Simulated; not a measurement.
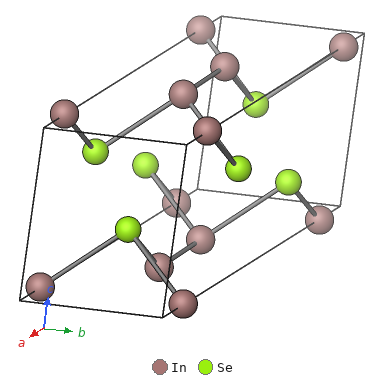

System: InSe, space group C2/m (No. 12). The picture shows the conventional cell.

Structure:
```
In Se
1.0
     5.86790   -2.05500    0.00000
     5.86790    2.05500    0.00000
    -1.59940    0.00000    4.32370
In Se
2 2
Direct
  0.88400 0.88400 0.00500
  0.11600 0.11600 0.99500
  0.66000 0.66000 0.64200
  0.34000 0.34000 0.35800
```

Calculation: periodic Kohn-Sham DFT of a crystal at fixed atoms, scaled to the stated factor times the given cell; pressure positive in compression. Level: PBE.

method frozen-core PAW; relativity scalar; k mesh 7×7×6; occupations Fermi–Dirac; smearing width 0.02 eV; wave cutoff 420 eV; PAW set soft_2.

V(given) is 26.07 Å³/atom.

What does the calculation give for the pressure against V/V(given)? The V/V(given) takes the values 0.94, 0.98, 1.01, 1.04.

The pressure falls from 7.507 GPa at V/V(given) 0.94 to 0.628 GPa at 1.04.

```csv
V/V(given),pressure (GPa)
0.94,7.507
0.98,4.292
1.01,2.308
1.04,0.628
```

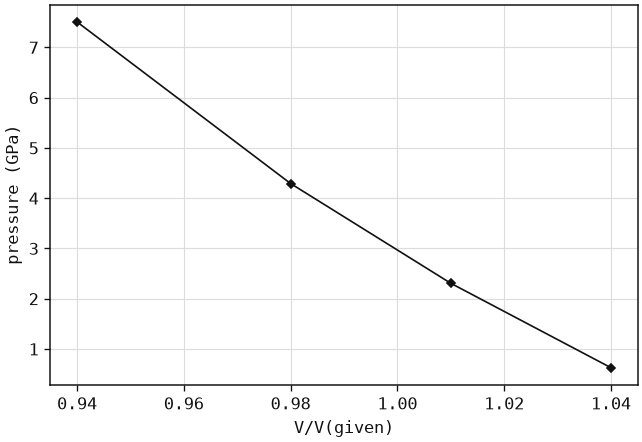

Caveats: field gradient without spin-orbit coupling on heavy atoms; the volumes run don't bracket the minimum of the energy, so any equilibrium value is extrapolated; the atomic fractions, and in a volume scan the shape, are frozen while scaling, which makes layered, chain and framework solids too stiff.

Cost: 4 timed runs behind this (inputs of 4 atoms) needed 13 to 17 s of wall time each, on one thread of Intel Xeon Platinum 8488C (Sapphire Rapids). Launch command: `dft run input.yaml --threads 1 --pin off --max-ram 4096MiB --backend cpu --events-out ev --progress --plain --runs-dir out`. The hosts were shared with other jobs. The program was a development build.
